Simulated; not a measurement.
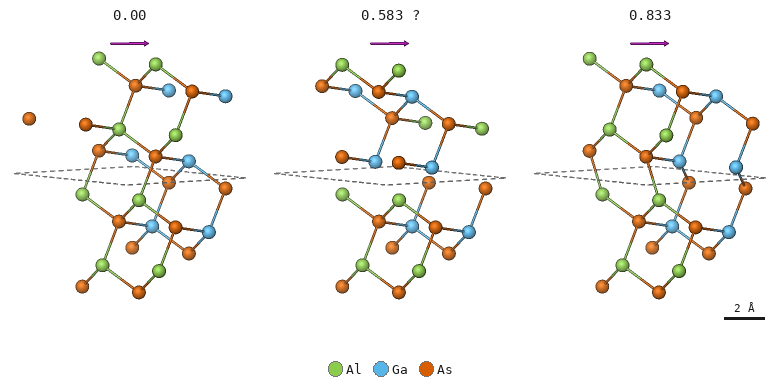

A scan of crystalline AlGaAs$_{2}$ (R3m): the crystal above a cut along the (0 1 −1) plane of the conventional cell (between a plane of As below and one of Ga above, 1.28 Å apart) is slid rigidly by fractions of an in-plane lattice vector 8.97 Å long (a generalised stacking fault). One cut stands in each cell, which starts 10.3 Å high; nothing is relaxed, and the dashed outline marks the cut, the arrow on top the direction of slip. A ball-and-stick model of the layers on both sides of the cut, seen from the side, nearly along the cut plane.

The calculation used an electronic-structure code, DFT r2SCAN, scalar-relativistic, plane waves, PAW. Set-up: plane-wave cutoff 500 eV; k-point mesh 7 × 4 × 3; occupations gaussian; smearing width 0.05 eV; no spin polarisation. Energies (free energies at the smearing named) are counted from the cell as listed in its source, which wasn't relaxed.

| slip (fraction of the lattice vector) | γ (mJ/m²) |
| --- | --- |
| 0.0000 | 0 |
| 0.0833 | 1447 |
| 0.1667 | 5479 |
| 0.2500 | 6193 |
| 0.3333 | 6029 |
| 0.4167 | 6777 |
| 0.5000 | 3645 |
| 0.5833 | ? |
| 0.6667 | 2434 |
| 0.7500 | 2351 |
| 0.8333 | 1607 |

Q: Fill in the missing row.

A: A straight line between the two neighbours gives 3040 mJ/m². A cubic through the four nearest rows (0.4167, 0.5000, 0.6667, 0.7500) gives, with Lagrange weights, (−0.1669)(6777) + (0.6672)(3645) + (0.6664)(2434) + (−0.1667)(2351) = 2531 mJ/m². The calculation gives 2132 mJ/m², so the cubic is 399 mJ/m² too high and the straight line 908 mJ/m² too high, as the curve bends upwards here. The cubic misses by much of the step between rows, so the curve changes faster here than four points can follow.

The whole profile:

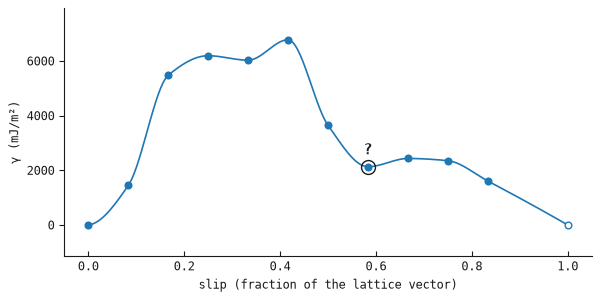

Time and hardware: 11 of the runs behind this (r2SCAN single point; inputs of 12 atoms) needed 89 s to 1.9 min of wall time each (median 99 s), on 2 threads of Intel Xeon at 2.7 GHz. Launch command: `dft run input.yaml --threads 2 --pin off --max-ram 5120MiB --backend cpu --events-out ev --progress --plain --runs-dir out`. The hosts were shared with other jobs. The program was a development build.
